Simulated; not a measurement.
# Fe2O3 (Hematite) (R-3c): notebook

One crystal, Fe2O3 (Hematite), is run at these levels: RPBE, LDA; tasks: relaxation of cell and atoms.

Program: an electronic-structure code. These are calculated values, not measurements. Logs are shortened: lines on timing, memory, paths and dates and some standing lists are left out, and cuts for length are marked.

## 1. Starting point

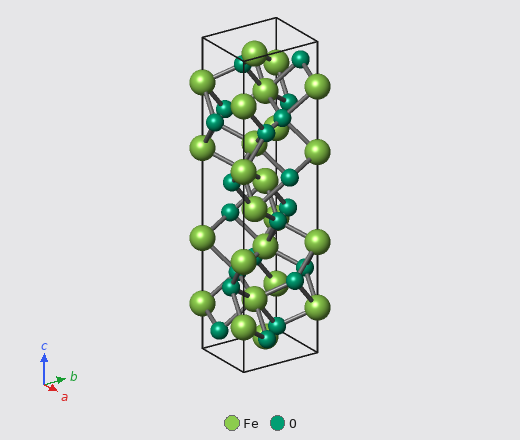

The structure, seen slightly off an axis (iron green, oxygen teal).

## 2. Relaxation of cell and atoms, RPBE, collinear spin, ferromagnetic start

The input, input.yaml:

```yaml
crystal:
  lattice:
    - [2.519, 1.4543453281, 4.5906666667]
    - [-2.519, 1.4543453281, 4.5906666667]
    - [0.0, -2.9086906562, 4.5906666667]
  atoms:
    - { symbol: Fe, position: [0.3553, 0.3553, 0.3553], spin: 3.0 }
    - { symbol: Fe, position: [0.1447, 0.1447, 0.1447], spin: 3.0 }
    - { symbol: Fe, position: [0.6447, 0.6447, 0.6447], spin: 3.0 }
    - { symbol: Fe, position: [0.8553, 0.8553, 0.8553], spin: 3.0 }
    - { symbol: O, position: [0.5559, 0.25, 0.9441] }
    - { symbol: O, position: [0.25, 0.9441, 0.5559] }
    - { symbol: O, position: [0.9441, 0.5559, 0.25] }
    - { symbol: O, position: [0.4441, 0.75, 0.0559] }
    - { symbol: O, position: [0.75, 0.0559, 0.4441] }
    - { symbol: O, position: [0.0559, 0.4441, 0.75] }
hamiltonian:
  xc: rpbe
  pseudopotentials: { kind: paw }
magnetization:
  spin_polarized: true
kpoints:
  mp_grid: { grid: [7, 7, 7] }
scf:
  occupations: { method: fermi_dirac, width: 0.05 }
output:
  forces: true
  stress: true
relax:
  f_tol: 0.01
  max_steps: 40
  cell: { stress_tol: 0.05 }
```

Potentials or basis: built-in PAW.

The run is started by

```sh
> dft run input.yaml --threads 4 --pin off --max-ram 11264MiB --backend cpu --events-out ev --progress --plain --runs-dir out
```

What it wrote:

```text
Warning: RAYON_NUM_THREADS=4 ignored (pool sized by the plan → 4); use --threads N
Engine: dft, x86_64-unknown-linux-gnu
Pseudopotentials: kind: paw
Pseudopotential: Fe, paw, valence charge 16, recommended cutoff 420 eV (normal), Fe.paw
Pseudopotential: O, paw, valence charge 6, recommended cutoff 420 eV (normal), O.paw
Functional definition: RPBE
  parameter kappa = 0.804
  parameter beta = 0.06672455060314922
  exchange = rpbe_x(kappa = kappa, mu = beta*pi^2/3)
  correlation = pbe_c(beta = beta)
Crystal: 10 atoms, lattice volume = 100.907 Å³
Basis set: ecut = 420 eV, 1947 PW (Γ), exchange–correlation on 80×80×80 points (8 copies of the dense FFT grid, shifted against one another)
Bands: 68, of which v1, the nominal top of the filled ones, is band 50 counted from 1 (49 counted from 0)
Symmetry: 12 space group operations
Space group: R-3c (ITA 167), of the structure as read, at distance tolerance 4.7e-5 Å
Magnetic group: BNS 167.103 (UNI 1333), of the structure as read, at distance tolerance 4.7e-5 Å
k-points: 44 of 343
Non-local potential: Fe, projectors of the file, l = 0: 3, l = 1: 2, l = 2: 3, l = 3: 1
Non-local potential: O, projectors of the file, l = 0: 2, l = 1: 2, l = 2: 1
PAW form: soft (Blöchl's): semilocal exchange-correlation on the pseudo side does not see the compensation charge
PAW frozen core: Fe, regenerated for the run's functional, and the local potential with it (the file was generated under x = pbe(κ = 0.804, μ = 0.2195149727645171), c = pbe(β = 0.06672455060314922))
PAW frozen core: O, regenerated for the run's functional, and the local potential with it (the file was generated under x = pbe(κ = 0.804, μ = 0.2195149727645171), c = pbe(β = 0.06672455060314922))
PAW one-centre angular grid: Fe, 590 points (default); XC on 64 Gauss nodes
PAW one-centre angular grid: O, 110 points (default); XC on 64 Gauss nodes
Initial density: superposition of atomic densities (chi_scale 0.1, normalization cell, long waves kept (reshape's long-wave potential 0.00 eV rms))
Starting moments: Σ|m| = 12 μB on 4 of 10 sites
Initial wavefunctions: pseudopotential atomic-orbital guess
Functional: x = rpbe, c = pbe(β = 0.06672455060314922)
SCF iter   1: F=—  HF=-21351.070066 eV  |F-HF|=—  |Δ(HF+E_count)|=         —  Δρ=8.58e-2 (↑8.58e-2 ↓4.75e-2)  dr2=1.31e1  dr2_m=7.57e-1  M=12.118 μB ∫|m|=12.149 μB  β_m=0.30  ethr=3.10e-3  ⟨swp⟩=5.5  Hψ=19429  notcnv=0  defer=6
Mixer restart at iter 1: flushing history
preconditioner: auto → Kerker (q_TF=auto, 2.724 Å⁻¹)  [metal: Δε(μ)=0.002 eV  Ē_g=11.173 eV  σ=0.050 eV  W_gap=0.01  n_scr=32 (ndim 8)  ℏωp=30.5 eV  f_vac=0.000  D(μ)=14.77/eV (n_scr^D=222)]
spin=Collinear: Kerker preconditioning applied to the charge; magnetization (m = ρ↑ − ρ↓) channel mixes plain (no charge-response kernel on spin).
SCF iter   2: F=—  HF=-21351.665865 eV  |F-HF|=—  |Δ(HF+E_count)|=   5.96e-1  Δρ=4.21e-2 (↑4.21e-2 ↓2.45e-2)  dr2=2.23e0  dr2_m=4.81e-1  M=12.528 μB ∫|m|=12.546 μB  β_m=0.39  ethr=3.10e-3  ⟨swp⟩=3.1  Hψ=11806  notcnv=0  defer=463
SCF iter   3: F=—  HF=-21352.060316 eV  |F-HF|=—  |Δ(HF+E_count)|=   3.94e-1  Δρ=2.09e-2 (↑2.09e-2 ↓1.79e-2)  dr2=6.33e-1  dr2_m=1.75e-1  M=12.762 μB ∫|m|=12.780 μB  β_m=0.65  ethr=2.23e-3  ⟨swp⟩=2.0  Hψ=8064  notcnv=0  defer=461
SCF iter   4: F=—  HF=-21352.185184 eV  |F-HF|=—  |Δ(HF+E_count)|=   1.25e-1  Δρ=8.40e-3 (↑5.82e-3 ↓8.40e-3)  dr2=1.16e-1  dr2_m=1.50e-2  M=13.228 μB ∫|m|=13.253 μB  β_m=0.82  ethr=6.33e-4  ⟨swp⟩=2.5  Hψ=10575  notcnv=0  defer=461
SCF iter   5: F=—  HF=-21352.410814 eV  |F-HF|=—  |Δ(HF+E_count)|=         —  Δρ=2.71e-2 (↑2.48e-2 ↓2.71e-2)  dr2=5.50e-2  dr2_m=5.81e-1  M=14.959 μB ∫|m|=14.964 μB  β_m=1.00  ethr=1.16e-4  ⟨swp⟩=2.1  Hψ=10634  notcnv=0  defer=456
Mixer restart at iter 5: flushing history
SCF iter   6: F=—  HF=-21352.301797 eV  |F-HF|=—  |Δ(HF+E_count)|=   1.09e-1  Δρ=5.14e-3 (↑4.40e-3 ↓5.14e-3)  dr2=1.28e-2  dr2_m=1.81e-2  M=15.094 μB ∫|m|=15.101 μB  β_m=0.82  ethr=5.00e-5  ⟨swp⟩=2.0  Hψ=10626  notcnv=0  defer=456
SCF iter   7: F=—  HF=-21352.304256 eV  |F-HF|=—  |Δ(HF+E_count)|=   2.46e-3  Δρ=3.25e-3 (↑2.69e-3 ↓3.25e-3)  dr2=5.03e-3  dr2_m=7.13e-3  M=15.199 μB ∫|m|=15.207 μB  β_m=0.73  ethr=1.28e-5  ⟨swp⟩=2.3  Hψ=9143  notcnv=0  defer=458
SCF iter   8: F=—  HF=-21352.304208 eV  |F-HF|=—  |Δ(HF+E_count)|=   4.82e-5  Δρ=1.16e-3 (↑8.01e-4 ↓1.16e-3)  dr2=2.32e-3  dr2_m=6.06e-5  M=15.279 μB ∫|m|=15.286 μB  β_m=0.76  ethr=5.03e-6  ⟨swp⟩=2.3  Hψ=10659  notcnv=0  defer=460
SCF iter   9: F=—  HF=-21352.304391 eV  |F-HF|=—  |Δ(HF+E_count)|=   1.83e-4  Δρ=6.27e-4 (↑2.49e-4 ↓6.27e-4)  dr2=2.30e-4  dr2_m=1.55e-4  M=15.282 μB ∫|m|=15.290 μB  β_m=0.88  ethr=2.32e-6  ⟨swp⟩=2.6  Hψ=10672  notcnv=0  defer=460
SCF iter  10: F=—  HF=-21352.304505 eV  |F-HF|=—  |Δ(HF+E_count)|=   1.15e-4  Δρ=1.83e-4 (↑1.83e-4 ↓1.58e-4)  dr2=2.94e-5  dr2_m=1.95e-5  M=15.262 μB ∫|m|=15.270 μB  β_m=0.89  ethr=2.30e-7  ⟨swp⟩=2.1  Hψ=9012  notcnv=0  defer=460
SCF iter  11: F=—  HF=-21352.304533 eV  |F-HF|=—  |Δ(HF+E_count)|=   2.76e-5  Δρ=1.46e-4 (↑7.08e-5 ↓1.46e-4)  dr2=1.43e-5  dr2_m=8.83e-6  M=15.268 μB ∫|m|=15.276 μB  β_m=0.94  ethr=2.94e-8  ⟨swp⟩=2.1  Hψ=9130  notcnv=0  defer=460
SCF iter  12: F=—  HF=-21352.304543 eV  |F-HF|=—  |Δ(HF+E_count)|=   9.69e-6  Δρ=3.02e-5 (↑2.13e-5 ↓3.02e-5)  dr2=9.31e-7  dr2_m=3.72e-7  M=15.274 μB ∫|m|=15.282 μB  β_m=0.97  ethr=1.43e-8  ⟨swp⟩=2.0  Hψ=8732  notcnv=0  defer=460
SCF iter  13: F=—  HF=-21352.304544 eV  |F-HF|=—  |Δ(HF+E_count)|=   9.90e-7  Δρ=7.97e-6 (↑3.44e-6 ↓7.97e-6)  dr2=1.17e-7  dr2_m=1.07e-8  M=15.276 μB ∫|m|=15.284 μB  β_m=0.99  ethr=9.31e-10  ⟨swp⟩=2.5  Hψ=11755  notcnv=0  defer=460
SCF iter  14: F=-21352.304544 eV  HF=-21352.304544 eV  |F-HF|=1.09e-9  |Δ(HF+E_count)|=   3.68e-9  Δρ=3.49e-6 (↑1.78e-6 ↓3.49e-6)  dr2=1.01e-8  dr2_m=4.50e-9  M=15.276 μB ∫|m|=15.284 μB  ethr=1.00e-10  ⟨swp⟩=2.0  Hψ=17138  notcnv=0
SCF 1 converged in 14 iterations: F = -21352.304544 eV  dr2 = 1.01e-8
[... 256 lines left out ...]
SCF iter   4: F=—  HF=-21352.645021 eV  |F-HF|=—  |Δ(HF+E_count)|=   7.40e-8  Δρ=6.29e-7 (↑3.57e-7 ↓6.29e-7)  dr2=3.57e-10  dr2_m=7.00e-11  M=7.528 μB ∫|m|=7.747 μB  β_m=0.60  ethr=2.60e-12  ⟨swp⟩=2.0  Hψ=10061  notcnv=0
SCF iter   5: F=—  HF=-21352.645021 eV  |F-HF|=—  |Δ(HF+E_count)|=  7.09e-10  Δρ=7.17e-7 (↑2.86e-7 ↓7.17e-7)  dr2=3.26e-10  dr2_m=1.50e-10  M=7.528 μB ∫|m|=7.747 μB  β_m=0.80  ethr=1.00e-12  ⟨swp⟩=1.0  Hψ=5984  notcnv=0
SCF iter   6: F=—  HF=-21352.645021 eV  |F-HF|=—  |Δ(HF+E_count)|=  7.42e-10  Δρ=6.65e-7 (↑4.29e-7 ↓6.65e-7)  dr2=1.84e-10  dr2_m=2.19e-10  M=7.528 μB ∫|m|=7.747 μB  β_m=0.90  ethr=1.00e-12  ⟨swp⟩=1.9  Hψ=6725  notcnv=0
SCF iter   7: F=—  HF=-21352.645021 eV  |F-HF|=—  |Δ(HF+E_count)|=  5.46e-10  Δρ=1.83e-7 (↑1.03e-7 ↓1.83e-7)  dr2=1.68e-11  dr2_m=1.14e-11  M=7.528 μB ∫|m|=7.747 μB  β_m=0.95  ethr=1.00e-12  ⟨swp⟩=2.1  Hψ=8330  notcnv=0
SCF iter   8: F=-21352.645021 eV  HF=-21352.645021 eV  |F-HF|=7.28e-12  |Δ(HF+E_count)|=  9.82e-11  Δρ=6.19e-8 (↑3.83e-8 ↓6.19e-8)  dr2=8.21e-12  dr2_m=2.56e-13  M=7.528 μB ∫|m|=7.747 μB  ethr=1.00e-12  ⟨swp⟩=2.6  Hψ=17222  notcnv=0
SCF 16 converged in 8 iterations: F = -21352.645021 eV  dr2 = 8.21e-12
relax step  16: F+E_penalty+E_count = -21352.64502055 eV  Δ(F+E_penalty+E_count) = +9.441e-4 eV  max|allowed force component| = 6.914e-5 eV/Å  Δτ_max = 0.0000 Å  P = -0.010 GPa  Ω = 92.628 Å³  stress off target by 1.43e-2 GPa  SCF on the basis re-selected at this cell (its energy is not comparable with the rows above)  (8 SCF iters)
basis re-selected at this cell: Δ(F+E_penalty+E_count) = +9.441e-4 eV, ΔP = -0.011 GPa vs the last step (what re-selecting the basis moved, of the pressure what is left beyond the Pulay correction that the steps carried, after the strain that the cell walked since its last selection, with what the two solves' SCF thresholds leave and, on support functions, any second-order correction that the steps lacked; it is no measure of the basis error at this ecutwfc). This SCF's stress stands 1.43e-2 GPa from its target on what of the cell is left free (relax.cell.stress_tol is 5.00e-2 GPa) and its largest allowed force component is 6.91e-5 eV/Å (relax.f_tol is 1.00e-2 eV/Å): within both
WARN: an SCF from antiferromagnetic starting moments (-3.00, 3.00, -3.00, 3.00, 0.00, 0.00, 0.00, 0.00, 0.00, 0.00 Bohr magnetons, atom by atom) was not made, by what the run has read of turns of its moments that order reads lower: the deck asks for what bars it, or types moments that do (magnetization.spin_polarized, in the input reference, names some of the keys), or the run goes by scf.lower_state_search: light, the default, which as a rule tries one only behind a close that has lost an order of both signs, or on which an open d or half-filled 4f shell of a PAW file has lost a moment that was set nearer to Hund's than to what is left; or, under a Hubbard U, one that names an f shell that the input leaves bare beside given moments, or a larger moment for a shell of low spin that is given one. standard, with a start from the atoms, tries one behind each close (in a relaxation, ahead of its steps or at their end). To set out from that order, type those moments (crystal.atoms[].spin; where shells were raised to Hund's moment, beside crystal.symmetry.detect: false) under scf.lower_state_search: light. The bands of the close that named these starting moments, or of the one ahead of a search that led to it (under cold or Methfessel-Paxton smearing those of the Gaussian ahead of it) read a cost of -100.07 meV for the turn to them, carried on from a small turn (-100.07 by the pairs of d shells alone)
SCF converged after 8 iterations
Magnetization: 7.5282 μB (53.7641 up, 46.2359 down)
Absolute magnetization: 7.7597 μB (∫|ρ↑−ρ↓|, with the PAW one-centre terms)
Spin contamination: 0.1058 ħ² per cell (⟨S²⟩ above its minimum at these occupations)
Per-site moments (μB) at R_I (Å): [(1.674064777718275, 0.7953677538256807), (1.6740647777182749, 0.7953677538256805), (1.6740647777182749, 0.7953677538256808), (1.6740647777182753, 0.7953677538256803), (0.031096249117776347, 0.7953677538256803), (0.03109624911777631, 0.7953677538256806), (0.03109624911777636, 0.7953677538256805), (0.03109624911777613, 0.7953677538256807), (0.031096249117776184, 0.7953677538256805), (0.0310962491177761, 0.7953677538256805)]
Free energy (F): -21352.645021 eV
Harris-Foulkes:  -21352.645021 eV  (|F-HF|=7.28e-12)
Internal energy: -21352.583313 eV  (E = F + TS)
E sigma→0 (E₀):  -21352.614167 eV
Entropy (-TS):   -0.061707 eV (-6.171 meV/atom)
Fermi energy:    12.998237 eV
--- Per-component energies (eV) ---
  E_band       = -1154.700773
  E_kinetic    = 2429.451168
  E_local      = -11888.209447  (includes V_loc(G=0)·N_el)
  E_nonlocal   = 1161.715475
  E_hartree    = 4846.779666
  E_xc         = -909.223342
  E_vxc        = -1163.167486  (∫ρ·V_xc dr)
  E_paw        = -6432.746280  (= ΣΔE_a)
  E_vpaw       = -1388.068214  (= ΣTr[D̂ρ^β])
  E_aug_tail   = 0.018155  (compensation charges beyond the density's cutoff)
  E_ewald      = -10560.050826
  E_core_change = -0.317883  (= ΣΔE_core)
  E_smearing   = -0.061707  (= −TS)
  E_closure    = 0.000000  (closes the sum)
  Σ components = -21352.645021   (vs F -21352.645021, Δ=0.00e0)
--- Forces (eV/Å), atoms counted from 1 ---
  atom   1  Fe     0.00000000    -0.00000000    -0.00004998
  atom   2  Fe    -0.00000000     0.00000000     0.00004998
  atom   3  Fe    -0.00000000     0.00000000     0.00004998
  atom   4  Fe     0.00000000    -0.00000000    -0.00004998
  atom   5  O      0.00003457     0.00005988     0.00000000
  atom   6  O      0.00003457    -0.00005988     0.00000000
  atom   7  O     -0.00006914     0.00000000    -0.00000000
  atom   8  O     -0.00003457    -0.00005988    -0.00000000
  atom   9  O     -0.00003457     0.00005988    -0.00000000
  atom  10  O      0.00006914    -0.00000000     0.00000000
  max |Σ_I F_I| component: 6.36e-18 eV/Å
--- Stress (GPa, compression-positive) ---
       -0.014260       0.000000       0.000000
        0.000000      -0.014260       0.000000
        0.000000       0.000000      -0.001864
  P = ⅓ Tr σ = -0.0101 GPa (-0.101 kbar)
--- Relaxed structure (14 steps of the walk, 12 accepted, 2 SCFs on fresh bases) ---
  F+E_penalty+E_count = -21352.64502055 eV   max|allowed force component| = 6.914e-5 eV/Å   (the final SCF, on the basis selected at the relaxed cell)
  cell:  # Å, volume = 92.6281 Å³
    - [2.4017892517695976, 1.3866736710459269, 4.635345722505701]
    - [-2.4017892517695976, 1.3866736710459269, 4.635345722505701]
    - [7.952953125844071e-34, -2.7733473420918533, 4.635345722505701]
  atoms:
    - { symbol: Fe, position: [0.343799638012492, 0.343799638012492, 0.34379963801249197] }
    - { symbol: Fe, position: [0.15620036198750797, 0.15620036198750797, 0.15620036198750795] }
    - { symbol: Fe, position: [0.6562003619875082, 0.6562003619875082, 0.656200361987508] }
    - { symbol: Fe, position: [0.8437996380124922, 0.8437996380124922, 0.843799638012492] }
    - { symbol: O, position: [0.5675388291674575, 0.2500000000000001, 0.9324611708325425] }
    - { symbol: O, position: [0.2500000000000002, 0.9324611708325425, 0.5675388291674575] }
    - { symbol: O, position: [0.9324611708325425, 0.5675388291674577, 0.2499999999999999] }
    - { symbol: O, position: [0.43246117083254265, 0.75, 0.06753882916745757] }
    - { symbol: O, position: [0.75, 0.06753882916745763, 0.4324611708325425] }
    - { symbol: O, position: [0.06753882916745763, 0.43246117083254254, 0.75] }
```

It took 4.3 min on 4 threads of Intel Xeon at 2.70GHz, shared host; peak memory 0.86 GiB.

What came out:

* Free energy: -21352.6450 eV
* Relaxed volume: 9.26 Å³/atom
* Relaxed cell: a = 5.402 Å, b = 5.402 Å, c = 5.402 Å, α = 52.80°, β = 52.80°, γ = 52.80°
* Space group after relaxing: R-3c (No. 167)
* Energy gained by relaxing: 34.0 meV/atom
* Ionic steps: 14
* Pressure after relaxing: 0.0 GPa
* Net moment: 7.53 μB per cell
* Absolute moment: 7.76 μB per cell
* Site moments: Fe +1.67; O +0.03 μB

Step by step:
```
step  energy change (eV)  largest force (eV/Å)  volume (Å³)
   1              0.0000                0.7372       100.91
   2             -0.1254                0.5420       102.36
   3             -0.1899                0.1956       103.04
   4             -0.2272                0.1382       100.44
   5             -0.2402                0.0466       100.03
   6             -0.2910                0.0910        97.18
   7             -0.3243                0.2338        94.64
   8             -0.3565                0.0422        92.97
   9             -0.3604                0.0788        92.91
  10             -0.3616                0.0073        92.82
  11             -0.3402                0.0071        92.82
  12             -0.3413                0.0002        92.66
  13             -0.3414                0.0001        92.63
  14             -0.3405                0.0001        92.63
```

Final structure:
```yaml
crystal:
  lattice:
    - [2.40179, 1.38667, 4.63535]
    - [-2.40179, 1.38667, 4.63535]
    - [0.00000, -2.77335, 4.63535]
  atoms:
    - { symbol: Fe, position: [0.34380, 0.34380, 0.34380] }
    - { symbol: Fe, position: [0.15620, 0.15620, 0.15620] }
    - { symbol: Fe, position: [0.65620, 0.65620, 0.65620] }
    - { symbol: Fe, position: [0.84380, 0.84380, 0.84380] }
    - { symbol: O, position: [0.56754, 0.25000, 0.93246] }
    - { symbol: O, position: [0.25000, 0.93246, 0.56754] }
    - { symbol: O, position: [0.93246, 0.56754, 0.25000] }
    - { symbol: O, position: [0.43246, 0.75000, 0.06754] }
    - { symbol: O, position: [0.75000, 0.06754, 0.43246] }
    - { symbol: O, position: [0.06754, 0.43246, 0.75000] }
```

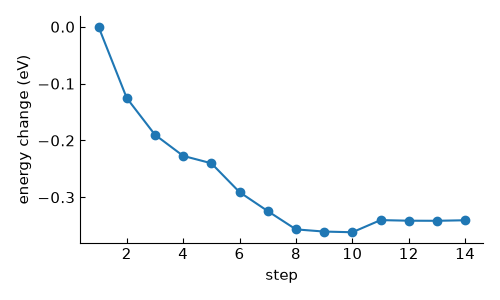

Energy along the run.

Caveat: the magnetic or orbital state may not be the lowest; the plane-wave basis is chosen anew once the cell has moved, so the energies of steps on either side of that aren't comparable; the pressure holds a Pulay correction of +0.8 GPa for the finite cutoff; only a ferromagnetic start was run, and an antiferromagnetic order may lie lower in energy. Zero-point motion and thermal expansion aren't in these numbers.

## 3. Relaxation of cell and atoms, LDA, collinear spin, ferromagnetic start

input.yaml: that of step 2 with these lines changed.

```diff
@@ -17,3 +17,3 @@
 hamiltonian:
-  xc: rpbe
+  xc: lda
   pseudopotentials: { kind: paw }
```

Potentials or basis: built-in PAW.

The run is started by

```sh
> dft run input.yaml --threads 4 --pin off --max-ram 11264MiB --backend cpu --events-out ev --progress --plain --runs-dir out
```

Wall time 2.4 min (4 threads of Intel Xeon at 2.70GHz, shared host); peak memory 0.82 GiB.

Results (log left out):

- Free energy: -21009.9170 eV
- Relaxed volume: 8.15 Å³/atom
- Relaxed cell: a = 5.122 Å, b = 5.122 Å, c = 5.122 Å, α = 53.92°, β = 53.92°, γ = 53.92°
- Space group after relaxing: R-3c (No. 167)
- Energy gained by relaxing: 310.0 meV/atom
- Ionic steps: 10
- Pressure after relaxing: 0.0 GPa
- Net moment: 4.00 μB per cell
- Absolute moment: 4.05 μB per cell
- Site moments: Fe +0.84; O +0.04 μB

Step by step:
```tsv
step	energy change (eV)	largest force (eV/Å)	volume (Å³)
1	0.0000	1.0872	100.91
2	-1.5199	0.7944	94.03
3	-2.7054	0.7590	87.28
4	-3.1148	0.1291	79.68
5	-3.1521	0.1886	81.91
6	-3.1568	0.0160	81.78
7	-3.1570	0.0011	81.77
8	-3.0992	0.0035	81.77
9	-3.1024	0.0004	81.51
10	-3.0999	0.0004	81.51
```

Final structure:
```
Fe O
1.0
     2.32196    1.34059    4.36406
    -2.32196    1.34059    4.36406
     0.00000   -2.68117    4.36406
Fe O
4 6
Direct
  0.34548 0.34548 0.34548
  0.15452 0.15452 0.15452
  0.65452 0.65452 0.65452
  0.84548 0.84548 0.84548
  0.56423 0.25000 0.93577
  0.25000 0.93577 0.56423
  0.93577 0.56423 0.25000
  0.43577 0.75000 0.06423
  0.75000 0.06423 0.43577
  0.06423 0.43577 0.75000
```

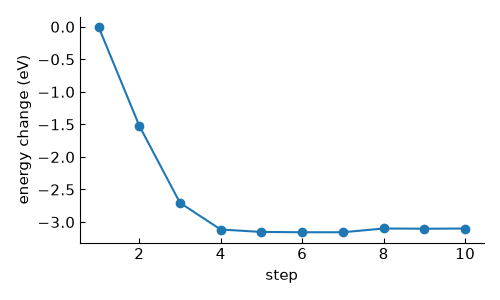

Energy along the run.

Caveat: the volume moved by over 15 % within the run, which can make the end points rough; the plane-wave basis is chosen anew once the cell has moved, so the energies of steps on either side of that aren't comparable; the pressure holds a Pulay correction of +1.5 GPa for the finite cutoff; the volume moved by -19 % from the deposited cell, more than functionals usually miss; only a ferromagnetic start was run, and an antiferromagnetic order may lie lower in energy.
